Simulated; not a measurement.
## CdCl2: single-point calculation

The run: single-point calculation of CdCl2 (R-3m, 3 atoms in the cell). Method and program: DFT, PBEsol, PAW with the program's default frozen-core files, scalar-relativistic; levels and slopes about the band extrema at the converged density, no spin polarisation.

The structure derives from an entry of the Crystallography Open Database. It belongs to a series of runs on one base structure; here: PAW files in place of LAPW.

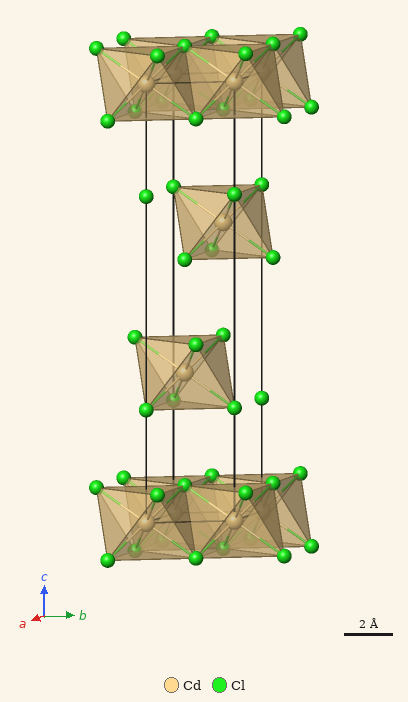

Figure 1. The structure (polyhedral view of the cell 3 times as large as that of the calculation, set on its symmetry axes, seen slightly off an axis; polyhedra are completed across the faces of the cell). An atom can appear more than once, as a periodic image.

## The input
```yaml
crystal:
  lattice:
    - [1.91005109732, 1.1027685152, 6.22866125219]
    - [-1.91005109732, 1.1027685152, 6.22866125219]
    - [0.0, -2.20553703041, 6.22866125219]
  atoms:
    - { symbol: Cd, position: [0.0, 0.0, 0.0] }
    - { symbol: Cl, position: [0.257000089399, 0.257000089399, 0.257000089399] }
    - { symbol: Cl, position: [0.742999910601, 0.742999910601, 0.742999910601] }
kpoints:
  mp_grid: { grid: [8, 8, 8] }
scf:
  occupations: { method: fixed }
hamiltonian:
  xc: pbesol
  pseudopotentials: { kind: paw }
output:
  eigenstates:
    kpoints:
      - [0.0, 0.0, 0.0]
      - [0.00151997, -0.00151997, 0.0]
      - [0.003039941, -0.003039941, 0.0]
      - [0.006079881, -0.006079881, 0.0]
      - [0.000877555, 0.000877555, -0.001755111]
      - [0.001755111, 0.001755111, -0.003510221]
      - [0.003510221, 0.003510221, -0.007020442]
      - [0.004956611, 0.004956611, 0.004956611]
      - [0.009913222, 0.009913222, 0.009913222]
      - [0.019826445, 0.019826445, 0.019826445]
      - [0.001695307, -0.000454256, -0.001241051]
      - [0.003390613, -0.000908512, -0.002482101]
      - [0.006781227, -0.001817024, -0.004964202]
      - [0.004579635, 0.002430072, 0.003504853]
      - [0.009159269, 0.004860144, 0.007009707]
      - [0.018318539, 0.009720288, 0.014019413]
      - [0.004125379, 0.004125379, 0.002263803]
      - [0.008250757, 0.008250757, 0.004527605]
      - [0.016501515, 0.016501515, 0.009055211]
      - [0.004245913, 0.002490802, 0.001848387]
      - [0.008491826, 0.004981605, 0.003696774]
      - [0.016983651, 0.009963209, 0.007393549]
      - [-0.5, -0.5, -0.5]
      - [-0.49848003, -0.50151997, -0.5]
      - [-0.496960059, -0.503039941, -0.5]
      - [-0.493920119, -0.506079881, -0.5]
      - [-0.499122445, -0.499122445, -0.501755111]
      - [-0.498244889, -0.498244889, -0.503510221]
      - [-0.496489779, -0.496489779, -0.507020442]
      - [-0.495043389, -0.495043389, -0.495043389]
      - [-0.490086778, -0.490086778, -0.490086778]
      - [-0.480173555, -0.480173555, -0.480173555]
      - [-0.498304693, -0.500454256, -0.501241051]
      - [-0.496609387, -0.500908512, -0.502482101]
      - [-0.493218773, -0.501817024, -0.504964202]
      - [-0.495420365, -0.497569928, -0.496495147]
      - [-0.490840731, -0.495139856, -0.492990293]
      - [-0.481681461, -0.490279712, -0.485980587]
      - [-0.495874621, -0.495874621, -0.497736197]
      - [-0.491749243, -0.491749243, -0.495472395]
      - [-0.483498485, -0.483498485, -0.490944789]
      - [-0.495754087, -0.497509198, -0.498151613]
      - [-0.491508174, -0.495018395, -0.496303226]
      - [-0.483016349, -0.490036791, -0.492606451]
      - [0.0, -0.5, -0.5]
      - [0.00151997, -0.50151997, -0.5]
      - [0.003039941, -0.503039941, -0.5]
      - [0.006079881, -0.506079881, -0.5]
      - [0.000877555, -0.499122445, -0.501755111]
      - [0.001755111, -0.498244889, -0.503510221]
      - [0.003510221, -0.496489779, -0.507020442]
      - [0.004956611, -0.495043389, -0.495043389]
      - [0.009913222, -0.490086778, -0.490086778]
      - [0.019826445, -0.480173555, -0.480173555]
      - [0.001695307, -0.500454256, -0.501241051]
      - [0.003390613, -0.500908512, -0.502482101]
      - [0.006781227, -0.501817024, -0.504964202]
      - [0.000454256, -0.501695307, -0.498758949]
      - [0.000908512, -0.503390613, -0.497517899]
      - [0.001817024, -0.506781227, -0.495035798]
      - [0.004579635, -0.497569928, -0.496495147]
      - [0.009159269, -0.495139856, -0.492990293]
      - [0.018318539, -0.490279712, -0.485980587]
      - [0.004125379, -0.495874621, -0.497736197]
      - [0.008250757, -0.491749243, -0.495472395]
      - [0.016501515, -0.483498485, -0.490944789]
    de_dk: true
    e_range: [-3, 6.61709045747]
checkpoint:
  read: ck
  post_process_only: true
```

Run on 2 threads of Intel Xeon (Granite Rapids), 32 GiB of memory available, shared host.

Command:
```bash
dft run input.yaml --threads 2 --pin off --max-ram 6144MiB --backend cpu --events-out ev --progress --plain --runs-dir out
```

## The program's output
```
basis.xc_grid: this run sums the functional at the earlier run's level, 2; the deck as this run reads it gives 1
basis.fft_grid_basis auto: the FFT boxes are laid along the combinations [[1, 0, -1], [0, 1, -1], [0, 0, 1]] of the cell's own vectors, 3.820, 3.820 and 6.608 Å long. The dense box has 27×27×45 points. Along the cell's own vectors, as sized, it would have 45×45×45, 2.78 times as many. Of the 12 symmetry operations that the crystal satisfies within crystal.symmetry.tolerance (time reversal apart; of a slab, those that keep its plane) the dense box along the cell's own vectors carries 12, and the one as laid loses 8 of those. basis.fft_grid_basis: typed keeps the cell's own vectors: state it where this run's energies or levels are differenced outside the engine with another run's, or held beside a run that keeps those vectors.
Engine: dft, x86_64-unknown-linux-gnu
Pseudopotentials: kind: paw
Pseudopotential: Cd, paw, valence charge 20, recommended cutoff 420 eV (normal), Cd.paw
Pseudopotential: Cl, paw, valence charge 7, recommended cutoff 420 eV (normal), Cl.paw
Functional definition: PBEsol
  exchange = pbesol_x
  correlation = pbesol_c
Crystal: 3 atoms, lattice volume = 78.718 Å³
Basis set: ecut = 420 eV, 1527 PW (Γ), FFT grids on a1−a3, a2−a3, a3, exchange–correlation on 54×54×90 points (8 copies of the dense FFT grid, shifted against one another)
Bands: 21, of which v1, the nominal top of the filled ones, is band 17 counted from 1 (16 counted from 0)
Symmetry: 12 space group operations
Space group: R-3m (ITA 166), of the structure as read, at distance tolerance 4.3e-5 Å
k-points: 65 of 512
Non-local potential: Cd, projectors of the file, l = 0: 3, l = 1: 2, l = 2: 2, l = 3: 1
Non-local potential: Cl, projectors of the file, l = 0: 2, l = 1: 2, l = 2: 2
PAW form: soft (Blöchl's): semilocal exchange-correlation on the pseudo side does not see the compensation charge
PAW frozen core: Cd, regenerated for the run's functional, and the local potential with it (the file was generated under x = pbe(κ = 0.804, μ = 0.2195149727645171), c = pbe(β = 0.06672455060314922))
PAW frozen core: Cl, regenerated for the run's functional, and the local potential with it (the file was generated under x = pbe(κ = 0.804, μ = 0.2195149727645171), c = pbe(β = 0.06672455060314922))
PAW one-centre angular grid: Cd, 590 points (default); XC on 64 Gauss nodes
PAW one-centre angular grid: Cl, 110 points (default); XC on 64 Gauss nodes
Initial density: read from a saved state, or passed on in memory by an earlier SCF of this step, an earlier step, the calling program or the single point that the run made first
Stability of the state it starts from, as read at its close in the unpolarized treatment: not read negative (Ritz values of 1 − χ₀K, real part plus size of imaginary part, from 0.92 to 0.93, by its mixing steps under the symmetry group of the SCF that read it)
Initial wavefunctions: pseudopotential atomic-orbital guess
Functional: x = pbesol(κ = 0.804, μ = 0.12345679012345678), c = pbesol(β = 0.046)
NSCF: frozen V_eff on 65 k-points
SCF 1: post-processed at a frozen density
  greatest PAW one-centre occupation: 1.000 electrons in one spin orbital (limit 2), on the Cd atom at site 0 (counted from 0), in its partial waves of l = 0
NSCF: frozen V_eff on 66 k-points
post-processed at a frozen density (a non-self-consistent diagonalisation pass)
Frozen density: held to its close (this run's Kohn–Sham map moves it by 0.983 times the closing residual that it is held to, a close tighter than 2.5e-8 e/Å³ being held as that figure; up to 4 times is held)
Free energy (F): -10308.942581 eV
Harris-Foulkes:  -10308.942581 eV  (|F-HF|=3.64e-12)
Internal energy: -10308.942581 eV  (E = F + TS)
E sigma→0 (E₀):  -10308.942581 eV
Fermi energy:    3.142118 eV
--- Per-component energies (eV) ---
  E_band       = -589.924521
  E_kinetic    = 825.667579
  E_local      = -5391.437742  (includes V_loc(G=0)·N_el)
  E_nonlocal   = 96.563942
  E_hartree    = 2439.089916
  E_xc         = -386.006009
  E_vxc        = -461.914589  (∫ρ·V_xc dr)
  E_paw        = -5299.181922  (= ΣΔE_a)
  E_vpaw       = -536.983799  (= ΣTr[D̂ρ^β])
  E_aug_tail   = 0.000200  (compensation charges beyond the density's cutoff)
  E_ewald      = -2594.137369
  E_core_change = 0.498824  (= ΣΔE_core)
  E_smearing   = -0.000000  (= −TS)
  E_closure    = 0.000000  (closes the sum)
  Σ components = -10308.942581   (vs F -10308.942581, Δ=0.00e0)
--- Band table (eV; the first three rows and the last of 65) ---
  k-point 0: bands = ["-96.7869", "-57.9052", "-57.9012", "-57.9012", "-10.5576", "-9.8795", "-3.3273", "-3.3273", "-3.1373", "-2.8625", "-2.8625", "0.2382", "2.5305", "2.5305", "2.8006", "3.0942", "3.0942", "6.7592", "9.2770", "12.2490", "12.2490"]
  k-point 1: bands = ["-96.7869", "-57.9052", "-57.9014", "-57.9013", "-10.4862", "-9.8808", "-3.2950", "-3.2774", "-3.0914", "-2.8795", "-2.8650", "0.2326", "2.1068", "2.4120", "2.6794", "2.8778", "3.0655", "7.2721", "9.8065", "11.4710", "12.5006"]
  k-point 2: bands = ["-96.7869", "-57.9051", "-57.9020", "-57.9014", "-10.3037", "-9.8861", "-3.2358", "-3.1724", "-2.9640", "-2.9148", "-2.8446", "0.1539", "1.3930", "2.0277", "2.1071", "2.8474", "3.0249", "8.0720", "10.3561", "11.4395", "12.9657"]
  k-point 64: bands = ["-96.7869", "-57.9052", "-57.9012", "-57.9012", "-10.4858", "-9.9705", "-3.3260", "-3.3260", "-3.1042", "-2.8623", "-2.8623", "0.6094", "2.0388", "2.4795", "2.4795", "3.1421", "3.1421", "7.6132", "9.2317", "12.4058", "12.4058"]
```

## Key numbers

```json
{"quantity": "outcome", "value": "converged"}
{"quantity": "space group (tolerance 0.01 Å)", "value": "R-3m (166)"}
{"quantity": "electrons treated", "value": "34"}
{"quantity": "free energy", "value": "−10308.9426 eV"}
{"quantity": "Fermi energy", "value": "3.142 eV"}
{"quantity": "gap on the k-point mesh", "value": "3.62 eV"}
{"quantity": "wall time", "value": "1.9 s (CPU time 3.6 s)"}
{"quantity": "peak memory", "value": "0.37 GiB"}
```
